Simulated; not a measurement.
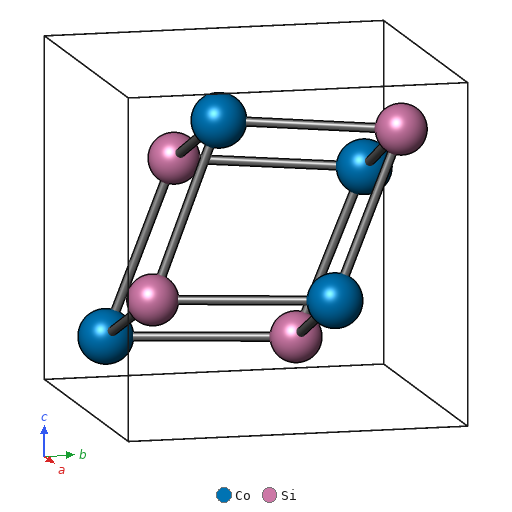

System: CoSi, space group P2_13 (No. 198). The picture shows the cell.

The given structure:
```yaml
crystal:
  lattice:
    - [4.43085, 0.00000, 0.00000]
    - [0.00000, 4.43085, 0.00000]
    - [0.00000, 0.00000, 4.43085]
  atoms:
    - { symbol: Co, position: [0.14502, 0.14502, 0.14502] }
    - { symbol: Co, position: [0.35498, 0.85498, 0.64502] }
    - { symbol: Co, position: [0.64502, 0.35498, 0.85498] }
    - { symbol: Co, position: [0.85498, 0.64502, 0.35498] }
    - { symbol: Si, position: [0.84316, 0.84316, 0.84316] }
    - { symbol: Si, position: [0.65684, 0.15684, 0.34316] }
    - { symbol: Si, position: [0.34316, 0.65684, 0.15684] }
    - { symbol: Si, position: [0.15684, 0.34316, 0.65684] }
```

Calculation: all atoms of one element of a crystal moved along a line, all else fixed, by plane-wave density functional theory with PAW datasets, free energies less that of the undisturbed cell; scalar-relativistic. Level: PBE, no spin polarisation.

wave cutoff 420 eV; k mesh 10×10×10; occupations Gaussian; smearing width 0.15 eV; k shift (0, 0, 0) (mesh steps); start relaxed; moved element Co; direction (0, 0, 1) (Cartesian unit vector).

The points at displacement −0.15, −0.05, 0.1 and 0.2 follow from computed ones by symmetry.

What does the calculation give for the energy change and force along the direction (sum over moved atoms) against displacement? The displacement takes the values −0.200, −0.150, −0.100, −0.050, 0.000, 0.050, 0.100, 0.150, 0.175, 0.200 Å.

The energy rises on both sides of the starting structure, which is therefore the lowest of these points. The energy change is 0.6529 eV/cell at displacement −0.200 Å and 0.6529 eV/cell at 0.200 Å; the lowest computed point is at displacement 0.000 Å (0.0000 eV/cell). The force along the direction (sum over moved atoms) falls from 6.7 eV/Å at displacement −0.200 Å to −6.7 eV/Å at 0.200 Å, and changes sign near 0.000 Å. The harmonic force constant k (E = k x²/2 near the start) is 31.6 eV/Å².

```
displacement (Å)  energy change (eV/cell)  force along the direction (sum over moved atoms) (eV/Å)
          -0.200                   0.6529                                                      6.7
          -0.150                   0.3618                                                      4.9
          -0.100                   0.1591                                                      3.2
          -0.050                   0.0395                                                      1.6
           0.000                   0.0000                                                      0.0
           0.050                   0.0395                                                     -1.6
           0.100                   0.1591                                                     -3.2
           0.150                   0.3618                                                     -4.9
           0.175                   0.4959                                                     -5.8
           0.200                   0.6529                                                     -6.7
```

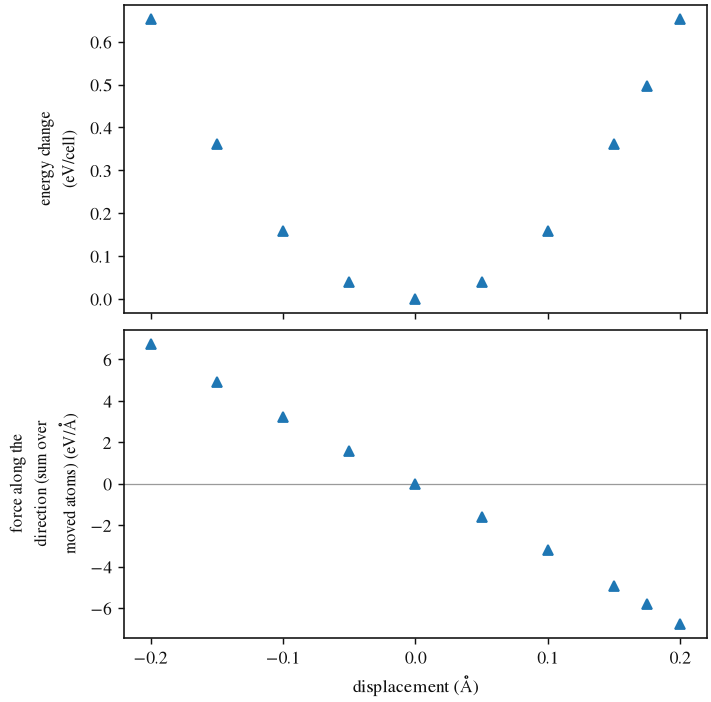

Note: no spin polarisation, a magnetic state may lie lower.

Run times: 6 of the runs behind this (PBE single point; inputs of 8 atoms) needed 16 to 49 s of wall time each (median 48 s), on 2 threads of Intel Xeon Platinum 8259CL (Skylake/Cascade Lake). Launch command: `dft run input.yaml --threads 2 --pin off --max-ram 5120MiB --backend cpu --events-out ev --progress --plain --runs-dir out`. The hosts were shared, and the program was a development build.
